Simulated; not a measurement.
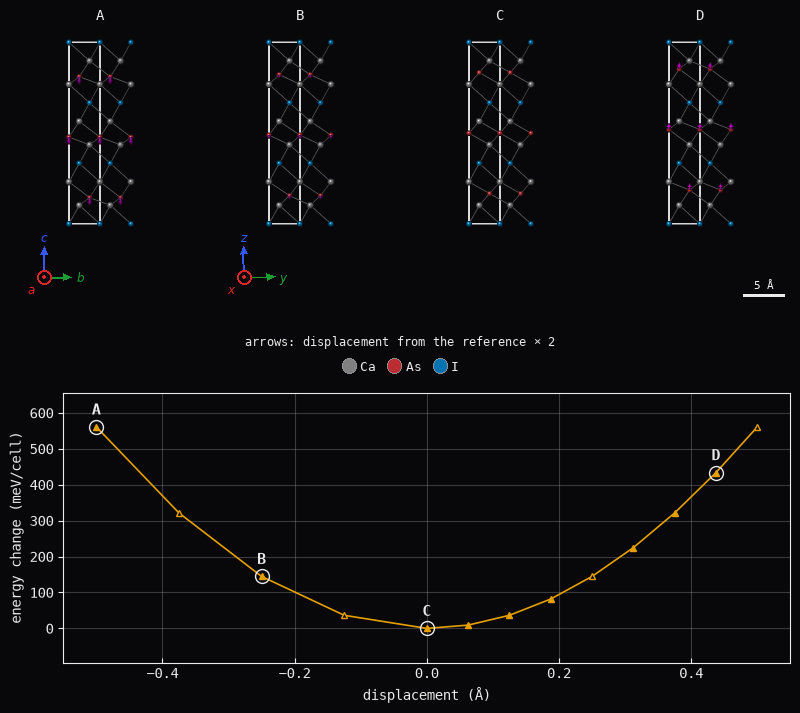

A scan of solid Ca$_{2}$AsI (R-3m): the whole As sublattice is shifted rigidly, along Cartesian [0 0 1], all else fixed. The lettered frames are marked on the plot. Hollow markers are points alike by symmetry, not computed again. Style: ball-and-stick. Shown: the conventional cell (3 times the calculation's cell), repeated 2 × 2 × 1 with one cell outlined, along the a axis. Purple arrows: displacements from the reference. Lengths and directions refer to the drawn axes.

Method: DFT LDA, scalar-relativistic, plane waves, PAW. Settings: plane-wave cutoff 420 eV; k-point mesh 6 × 6 × 6; occupations gaussian; smearing width 0.05 eV; no spin polarisation. Energies (free energies at the smearing named) are counted from the cell as listed in its source, which wasn't relaxed.

Describe the profile.

Answer. Of the computed points the lowest is at the displacement 0.00 Å, 0 meV/cell. The end points stand at 561 meV/cell (−0.50 Å) and 561 meV/cell (0.50 Å). A fit over the points gives a curvature at zero of about 4.7 eV/Å² per cell. The well is symmetric. At the highest point the shortest interatomic distance is 2.71 Å, against 2.92 Å in the reference. The distortion takes the space group from R-3m to R3m.

Cost: 9 of the runs behind this (LDA single point; inputs of 4 atoms) took 6.5 to 16 s of wall time each (median 11 s), on one thread of Arm Neoverse V2. Launch command: `dft run input.yaml --threads 1 --pin off --max-ram 2560MiB --backend cpu --events-out ev --progress --plain --runs-dir out`. The hosts were shared, so the times are rough. The program was a development build.
